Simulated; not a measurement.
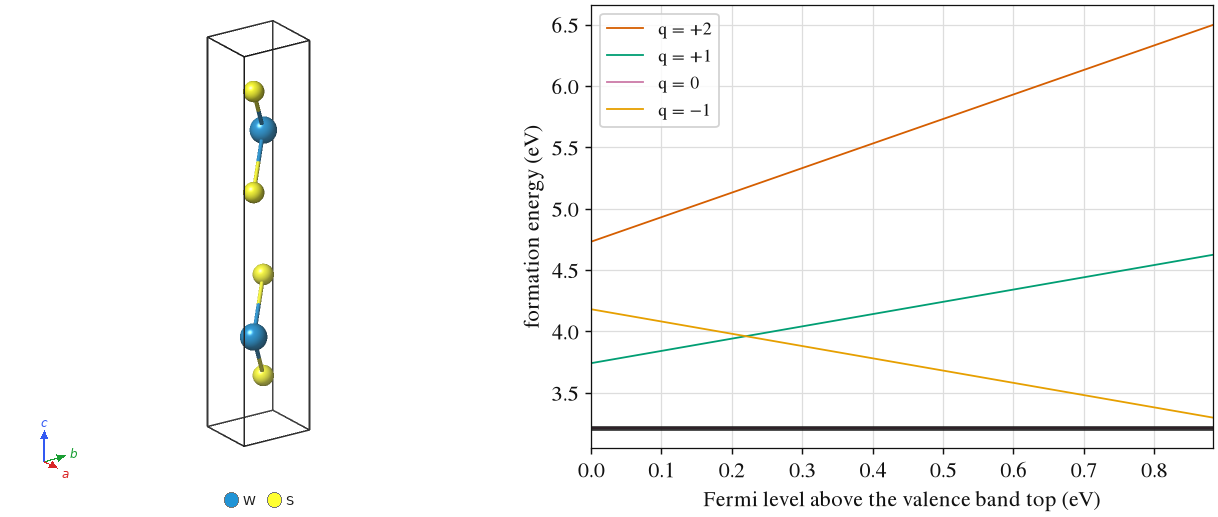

The picture above shows the formation energy of each charge state against the Fermi level for vacancy (removed S) in WS₂. The thick line follows the lowest charge state; the axis spans the host's computed gap. The cell is drawn beside the plot.

Starting cell:
```yaml
crystal:
  lattice:
    - [3.15410, 0.00000, 0.00000]
    - [-1.57710, 2.73160, 0.00000]
    - [0.00000, 0.00000, 12.14500]
  atoms:
    - { symbol: W, position: [0.33333, 0.66667, 0.75020] }
    - { symbol: W, position: [0.66667, 0.33333, 0.24980] }
    - { symbol: S, position: [0.33333, 0.66667, 0.12010] }
    - { symbol: S, position: [0.66667, 0.33333, 0.62050] }
    - { symbol: S, position: [0.33333, 0.66667, 0.37950] }
    - { symbol: S, position: [0.66667, 0.33333, 0.87990] }
```

Computed with an electronic-structure code: charge states of a point defect in a periodic supercell, each relaxed, energies over the elements' standard states with the Fermi level at the host's valence band top, point-charge and potential alignment terms added, no band filling term, levels over that top; plane waves with PAW datasets; energies extrapolated to zero smearing. Level: PBE with D3(BJ), allowed.

```
                   setting                                                        value
   host atoms in supercell                                                           42
               wave cutoff                                                       420 eV
                    k mesh                                                        2×2×2
               occupations                                                     Gaussian
            smearing width                                                      0.01 eV
                   k shift                                       (0, 0, 0) (mesh steps)
        start displacement                                                          0 Å
               defect kind                                                      vacancy
           removed element                                                            S
             added element                                                         none
              defect place  (0.3333, 0.6667, 0.1201) (fraction of the host cell vector)
                  host gap                                                     0.884 eV
static dielectric xx yy zz                                         (14.17, 14.17, 6.65)
```

> Where do the charge transition levels lie?

Of the charges run, 0 is the lowest at every Fermi level in the gap, so no transition level between them lies inside it.

> Which charge is stable in p-type, intrinsic and n-type conditions?

Of the charges run, the lowest is 0 at the valence band top, 0 at mid-gap and 0 at the conduction band bottom, 0.88 eV higher.

Caveats: a crossing between the sampled k points may be missed; bands overlap; charged cell in a neutralising background; coarse k mesh; narrow smearing for a metal; potential alignment in doubt; small supercell; starting moments lost; symmetry that the supercell leaves at the site kept.

Wall times: PBE+D3(BJ) single point (42 atoms), 20 s on 4 threads of Arm Neoverse V1; PBE+D3(BJ) relaxation (4 runs, 41 atoms), 80 s to 2.9 min each on 4 threads of Arm Neoverse V2. Launch command of the longest: `dft run input.yaml --threads 4 --pin off --max-ram 10240MiB --backend cpu --events-out ev --progress --plain --runs-dir out`. This isn't a like-for-like benchmark. The machines were shared, so the times are rough. The program was a development build.
